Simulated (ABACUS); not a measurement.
Single-point calculation, with input and output: MoTe₂ (part 2 of 4)

Continued. System: MoTe₂ (12 atoms in the cell). Method: Kohn-Sham DFT of a periodic cell, PBE, PseudoDojo NC SR 0.4.1 PBE standard, no spin polarisation (ABACUS 3.10.1); cutoff 1129.27 eV, 4×8×2 k-mesh, fermi-dirac of 0.05 eV. The structure derives from an entry of the Crystallography Open Database. It belongs to a series of runs on one base structure; here: atoms moved at random by about 0.05 A.

Geometry of the input (Å; fractional positions):
```
6.3300  0.0000  0.0000
0.0000  3.4690  0.0000
-0.9468  0.0000  13.8276
Te 0.9445  0.7493  0.6009
Te 0.0565  0.2512  0.3976
Te 0.8936  0.2618  0.8495
Te 0.0991  0.7575  0.1454
Te 0.4128  0.7611  0.8996
Te 0.5956  0.2484  0.1026
Te 0.4438  0.2529  0.6478
Te 0.5576  0.7386  0.3500
Mo 0.8136  0.7487  0.9940
Mo 0.1838  0.2530  0.0073
Mo 0.6803  0.2454  0.4961
Mo 0.3207  0.7564  0.5035
```

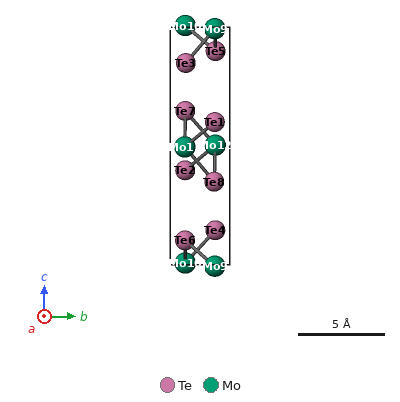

Figure 1. The structure as given in the input (ball-and-stick view of the cell of the calculation, along the a axis; atoms are numbered from 1 in the order of the input).

**What the program printed, continued**
```
 PW ALGORITHM --------------- ION=   1  ELEC=   5--------------------------------

 Density error is 0.0570094748692
                          Error Threshold = 1.19357827476e-05
----------------------------------------------------------
     Energy           Rydberg                 eV
----------------------------------------------------------
 E_KohnSham     -2240.1479157606     -30478.7760171678
 E_Harris       -2239.7134658094     -30472.8650223362
 E_Fermi        0.9423799025         12.8217363544
----------------------------------------------------------

 PW ALGORITHM --------------- ION=   1  ELEC=   6--------------------------------

 Density error is 0.0010485994332
                          Error Threshold = 1.19357827476e-05
----------------------------------------------------------
     Energy           Rydberg                 eV
----------------------------------------------------------
 E_KohnSham     -2240.1519226431     -30478.8305336019
 E_Harris       -2239.9839226913     -30476.5447769930
 E_Fermi        0.9424929763         12.8232748029
----------------------------------------------------------

 PW ALGORITHM --------------- ION=   1  ELEC=   7--------------------------------

 Density error is 0.0028064385986
                          Error Threshold = 5.69890996306e-07
----------------------------------------------------------
     Energy           Rydberg                 eV
----------------------------------------------------------
 E_KohnSham     -2240.1519864239     -30478.8314013832
 E_Harris       -2240.0682557825     -30477.6921875637
 E_Fermi        0.9425230713         12.8236842666
----------------------------------------------------------

 PW ALGORITHM --------------- ION=   1  ELEC=   8--------------------------------

 Density error is 5.95543425082e-05
                          Error Threshold = 5.69890996306e-07
----------------------------------------------------------
     Energy           Rydberg                 eV
----------------------------------------------------------
 E_KohnSham     -2240.1521607281     -30478.8337729139
 E_Harris       -2240.1687867000     -30479.0599808664
 E_Fermi        0.9428013228         12.8274700720
----------------------------------------------------------

 PW ALGORITHM --------------- ION=   1  ELEC=   9--------------------------------

 Density error is 1.57105178779e-05
                          Error Threshold = 3.23664904936e-08
----------------------------------------------------------
     Energy           Rydberg                 eV
----------------------------------------------------------
 E_KohnSham     -2240.1521641575     -30478.8338195731
 E_Harris       -2240.1579866067     -30478.9130380594
 E_Fermi        0.9427773215         12.8271435169
----------------------------------------------------------

 PW ALGORITHM --------------- ION=   1  ELEC=  10--------------------------------

 Density error is 5.73337931785e-06
                          Error Threshold = 8.53832493366e-09
----------------------------------------------------------
     Energy           Rydberg                 eV
----------------------------------------------------------
 E_KohnSham     -2240.1521662594     -30478.8338481709
 E_Harris       -2240.1538020492     -30478.8561042326
 E_Fermi        0.9427754466         12.8271180079
----------------------------------------------------------

 PW ALGORITHM --------------- ION=   1  ELEC=  11--------------------------------

 Density error is 4.99540579965e-07
                          Error Threshold = 3.11596702057e-09
----------------------------------------------------------
     Energy           Rydberg                 eV
----------------------------------------------------------
 E_KohnSham     -2240.1521668059     -30478.8338556073
 E_Harris       -2240.1498762713     -30478.8026912844
 E_Fermi        0.9427866840         12.8272709003
----------------------------------------------------------

 PW ALGORITHM --------------- ION=   1  ELEC=  12--------------------------------

 Density error is 4.72031560794e-08
                          Error Threshold = 2.71489445633e-10
----------------------------------------------------------
     Energy           Rydberg                 eV
----------------------------------------------------------
 E_KohnSham     -2240.1521668641     -30478.8338563991
 E_Harris       -2240.1518420005     -30478.8294364026
 E_Fermi        0.9427899922         12.8273159114
----------------------------------------------------------

 PW ALGORITHM --------------- ION=   1  ELEC=  13--------------------------------

 Density error is 3.23277167165e-09
                          Error Threshold = 2.56538891736e-11
----------------------------------------------------------
     Energy           Rydberg                 eV
----------------------------------------------------------
 E_KohnSham     -2240.1521668681     -30478.8338564525
 E_KS(sigma->0) -2240.1508888358     -30478.8164679318
 E_Harris       -2240.1520875283     -30478.8327769799
 E_band         -167.6258219917      -2280.6663110214
 E_one_elec     -996.7303839106      -13561.2125909120
 E_Hartree      578.1927349670       7866.7157377551
 E_xc           -477.1739224455      -6492.2842822683
 E_Ewald        -1344.4380394145     -18292.0179439859
 E_entropy(-TS) -0.0025560645        -0.0347770414
 E_descf        0.0000000000         0.0000000000
 E_exx          0.0000000000         0.0000000000
 E_Fermi        0.9427918597         12.8273413203
----------------------------------------------------------

 charge density convergence is achieved
 final etot is -30478.833856 eV
 EFERMI = 12.82734132 eV
The vacuum level is 15.816979523 eV

 STATE ENERGY(eV) AND OCCUPATIONS    NSPIN == 1
 1/36 kpoint (Cartesian) = 0.0000 0.0000 0.0000 (6549 pws)
       1       -48.2771      0.0312500
       2       -48.2488      0.0312500
       3       -48.2128      0.0312500
       4       -48.1950      0.0312500
       5       -24.2951      0.0312500
       6       -24.2893      0.0312500
       7       -24.2814      0.0312500
       8       -24.2796      0.0312500
       9       -24.2728      0.0312500
      10       -24.2594      0.0312500
      11       -24.2585      0.0312500
      12       -24.2548      0.0312500
      13       -24.2492      0.0312500
      14       -24.2486      0.0312500
      15       -24.2453      0.0312500
      16       -24.2322      0.0312500
      17       -24.2317      0.0312500
      18       -24.2263      0.0312500
      19       -24.2231      0.0312500
      20       -24.2230      0.0312500
      21       -24.2198      0.0312500
      22       -24.2096      0.0312500
      23       -24.2013      0.0312500
      24       -24.2004      0.0312500
      25       -24.1991      0.0312500
      26       -24.1972      0.0312500
      27       -24.1933      0.0312500
      28       -24.1897      0.0312500
      29       -24.1876      0.0312500
      30       -24.1795      0.0312500
      31       -24.1725      0.0312500
      32       -24.1678      0.0312500
      33       -24.1567      0.0312500
      34       -24.1557      0.0312500
      35       -24.1475      0.0312500
      36       -24.1397      0.0312500
      37       -24.1316      0.0312500
      38       -24.1240      0.0312500
      39       -24.1181      0.0312500
      40       -24.1180      0.0312500
      41       -24.1172      0.0312500
      42       -24.1058      0.0312500
      43       -24.0893      0.0312500
      44       -24.0772      0.0312500
      45       -22.5447      0.0312500
      46       -22.4990      0.0312500
      47       -22.4461      0.0312500
      48       -22.4192      0.0312500
      49       -22.4175      0.0312500
      50       -22.3975      0.0312500
      51       -22.2722      0.0312500
      52       -22.2695      0.0312500
      53       -22.2510      0.0312500
      54       -22.2330      0.0312500
      55       -22.0981      0.0312500
      56       -22.0825      0.0312500
      57      -0.458792      0.0312500
      58      -0.180269      0.0312500
      59       0.539162      0.0312500
      60        1.03279      0.0312500
      61        1.42274      0.0312500
      62        1.57070      0.0312500
      63        1.64886      0.0312500
      64        1.86517      0.0312500
      65        6.83779      0.0312500
      66        7.05522      0.0312500
      67        7.11723      0.0312500
      68        7.69745      0.0312500
      69        8.11001      0.0312500
      70        8.28273      0.0312500
      71        8.58334      0.0312500
      72        8.72405      0.0312500
      73        9.35100      0.0312500
      74        10.1515      0.0312500
      75        10.1645      0.0312500
      76        10.1931      0.0312500
      77        10.2578      0.0312500
      78        10.3026      0.0312500
      79        10.4418      0.0312500
      80        10.7826      0.0312500
      81        10.8708      0.0312500
      82        10.9186      0.0312500
      83        11.3855      0.0312500
      84        11.6283      0.0312500
      85        11.7364      0.0312500
      86        12.0947      0.0312500
      87        12.2467      0.0312497
      88        12.3785      0.0312461
      89        12.4273      0.0312395
      90        12.6769      0.0297811
      91        12.8865     0.00732239
      92        13.0303    0.000530371
      93        13.1938    2.04800e-05
      94        13.4201    2.21932e-07
      95        13.5785    9.34104e-09
      96        13.6673    1.58143e-09
      97        13.9036    1.40269e-11
      98        14.5148    6.88189e-17
      99        14.7648    4.63643e-19
     100        14.9308    1.67702e-20
     101        15.1775    1.20668e-22
     102        15.4530    4.88277e-25
     103        15.7677    9.02470e-28
     104        15.8565    1.52833e-28
     105        15.9373    3.03198e-29
     106        16.2045    1.44975e-31
     107        16.2390    7.27632e-32
     108        16.4259    1.73146e-33
     109        17.3920    7.02179e-42
     110        17.6288    6.15977e-44
     111        17.9013    2.64878e-46

 2/36 kpoint (Cartesian) = 0.039494 0.0000 0.0027042 (6556 pws)
       1       -48.2771      0.0625000
       2       -48.2487      0.0625000
       3       -48.2128      0.0625000
       4       -48.1951      0.0625000
       5       -24.2950      0.0625000
       6       -24.2893      0.0625000
       7       -24.2816      0.0625000
       8       -24.2793      0.0625000
       9       -24.2726      0.0625000
      10       -24.2594      0.0625000
      11       -24.2584      0.0625000
      12       -24.2545      0.0625000
      13       -24.2492      0.0625000
      14       -24.2485      0.0625000
      15       -24.2456      0.0625000
      16       -24.2320      0.0625000
      17       -24.2317      0.0625000
      18       -24.2268      0.0625000
      19       -24.2232      0.0625000
      20       -24.2231      0.0625000
      21       -24.2200      0.0625000
      22       -24.2094      0.0625000
      23       -24.2015      0.0625000
      24       -24.2004      0.0625000
      25       -24.1994      0.0625000
      26       -24.1974      0.0625000
      27       -24.1939      0.0625000
      28       -24.1899      0.0625000
      29       -24.1872      0.0625000
      30       -24.1797      0.0625000
      31       -24.1726      0.0625000
      32       -24.1680      0.0625000
      33       -24.1569      0.0625000
      34       -24.1558      0.0625000
      35       -24.1475      0.0625000
      36       -24.1401      0.0625000
      37       -24.1318      0.0625000
      38       -24.1240      0.0625000
      39       -24.1180      0.0625000
      40       -24.1178      0.0625000
      41       -24.1175      0.0625000
      42       -24.1058      0.0625000
      43       -24.0896      0.0625000
      44       -24.0770      0.0625000
      45       -22.5339      0.0625000
      46       -22.4874      0.0625000
      47       -22.4449      0.0625000
      48       -22.4192      0.0625000
      49       -22.4164      0.0625000
      50       -22.3978      0.0625000
      51       -22.2733      0.0625000
      52       -22.2706      0.0625000
      53       -22.2519      0.0625000
      54       -22.2343      0.0625000
      55       -22.1073      0.0625000
      56       -22.0918      0.0625000
      57      -0.267626      0.0625000
      58    7.27297e-05      0.0625000
      59       0.649511      0.0625000
      60       0.966410      0.0625000
      61        1.12753      0.0625000
      62        1.24065      0.0625000
      63        1.57176      0.0625000
      64        1.80015      0.0625000
      65        6.85215      0.0625000
      66        7.25492      0.0625000
      67        7.82984      0.0625000
      68        7.90011      0.0625000
      69        8.26751      0.0625000
      70        8.34250      0.0625000
      71        8.63154      0.0625000
      72        8.96007      0.0625000
      73        9.52657      0.0625000
      74        9.56973      0.0625000
      75        10.1959      0.0625000
      76        10.2282      0.0625000
      77        10.2988      0.0625000
      78        10.3912      0.0625000
      79        10.4351      0.0625000
      80        10.5796      0.0625000
      81        10.8309      0.0625000
      82        10.8969      0.0625000
      83        11.3485      0.0625000
      84        11.6348      0.0625000
      85        11.7143      0.0625000
      86        11.9553      0.0625000
      87        12.0455      0.0625000
      88        12.1684      0.0624999
      89        12.3239      0.0624974
      90        12.3636      0.0624941
      91        12.3963      0.0624887
      92        12.7744      0.0464017
      93        12.9885     0.00239399
      94        13.1274    0.000154294
      95        13.6323    6.36456e-09
      96        13.6995    1.66189e-09
      97        14.1005    5.46394e-13
      98        14.3960    1.48167e-15
      99        14.5233    1.16224e-16
     100        15.0778    1.77242e-21
     101        15.2092    1.28015e-22
     102        15.4032    2.64387e-24
     103        15.7841    1.29903e-27
     104        15.9767    2.76205e-29
     105        16.0143    1.30192e-29
     106        16.2569    1.01621e-31
     107        16.3994    5.87471e-33
     108        16.4537    1.98459e-33
     109        16.9376    1.24281e-37
     110        17.8162    2.90766e-45
     111        18.1934    1.53747e-48

 3/36 kpoint (Cartesian) = 0.078989 0.0000 0.0054085 (6551 pws)
       1       -48.2770      0.0312500
       2       -48.2487      0.0312500
       3       -48.2129      0.0312500
       4       -48.1951      0.0312500
       5       -24.2949      0.0312500
       6       -24.2892      0.0312500
       7       -24.2818      0.0312500
       8       -24.2790      0.0312500
       9       -24.2725      0.0312500
      10       -24.2593      0.0312500
      11       -24.2583      0.0312500
      12       -24.2542      0.0312500
      13       -24.2493      0.0312500
      14       -24.2484      0.0312500
      15       -24.2460      0.0312500
      16       -24.2318      0.0312500
      17       -24.2317      0.0312500
      18       -24.2274      0.0312500
      19       -24.2233      0.0312500
      20       -24.2231      0.0312500
      21       -24.2203      0.0312500
      22       -24.2092      0.0312500
      23       -24.2017      0.0312500
      24       -24.2001      0.0312500
      25       -24.2000      0.0312500
      26       -24.1976      0.0312500
      27       -24.1945      0.0312500
      28       -24.1901      0.0312500
      29       -24.1868      0.0312500
      30       -24.1799      0.0312500
      31       -24.1726      0.0312500
      32       -24.1681      0.0312500
      33       -24.1571      0.0312500
      34       -24.1558      0.0312500
      35       -24.1476      0.0312500
      36       -24.1406      0.0312500
      37       -24.1320      0.0312500
      38       -24.1240      0.0312500
      39       -24.1181      0.0312500
      40       -24.1179      0.0312500
      41       -24.1175      0.0312500
      42       -24.1057      0.0312500
      43       -24.0899      0.0312500
      44       -24.0768      0.0312500
      45       -22.5223      0.0312500
      46       -22.4747      0.0312500
      47       -22.4437      0.0312500
      48       -22.4197      0.0312500
      49       -22.4155      0.0312500
      50       -22.3986      0.0312500
      51       -22.2744      0.0312500
      52       -22.2718      0.0312500
      53       -22.2528      0.0312500
      54       -22.2355      0.0312500
      55       -22.1168      0.0312500
      56       -22.1015      0.0312500
      57       0.193070      0.0312500
      58       0.218678      0.0312500
      59       0.590271      0.0312500
      60       0.634644      0.0312500
      61       0.932322      0.0312500
      62        1.00972      0.0312500
      63        1.57422      0.0312500
      64        1.60671      0.0312500
      65        7.32672      0.0312500
      66        7.37880      0.0312500
```

Run time: the PBE single point behind this (12 atoms in its input) took 19 min (wall time) on 4 MPI ranks of Intel Xeon Platinum 8175M (Skylake/Cascade Lake). The command was `OMP_NUM_THREADS=1 mpirun -np 4 abacus > log`. The host was shared with other jobs.
